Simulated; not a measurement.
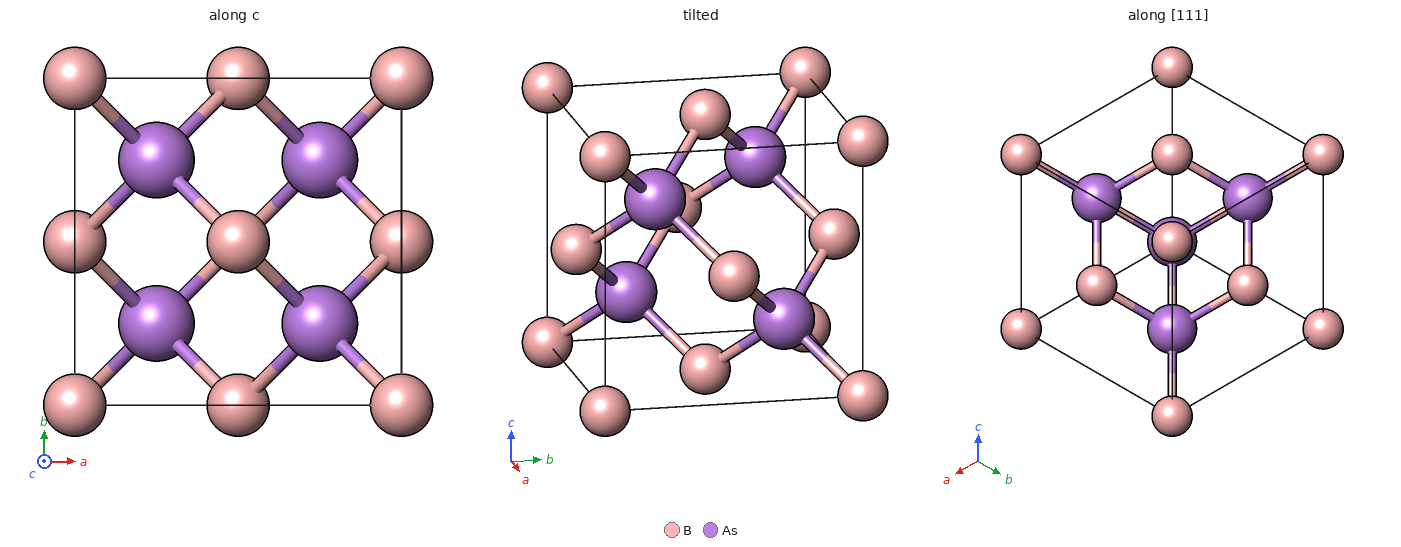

Structure drawing (ball-and-stick), viewed along the c axis, slightly off an axis and along [111]. The conventional unit cell is outlined; an atom on or near a face, edge or corner is repeated at each equivalent position.

Treated as bonds: As–B up to 2.35 Å (cut-off distances).

Formula?

BAs. The cell holds 4 B, 4 As, counting shared atoms by their share.

Which textbook structure type do you recognise?

Zinc blende (sphalerite type).

Describe the bonded network.

The bonds build a three-dimensional framework.

The initial geometry was a structure as deposited in the Crystallography Open Database. The cell was then strained or its atoms displaced on purpose. It was run through an electronic-structure code as a DFT input.

The PBE phonon run behind this took 99 s (wall time) on one thread of Intel Xeon at 2.5 GHz (Skylake/Cascade Lake), with a peak memory of 0.56 GiB. The host was shared, and the program was a development build.
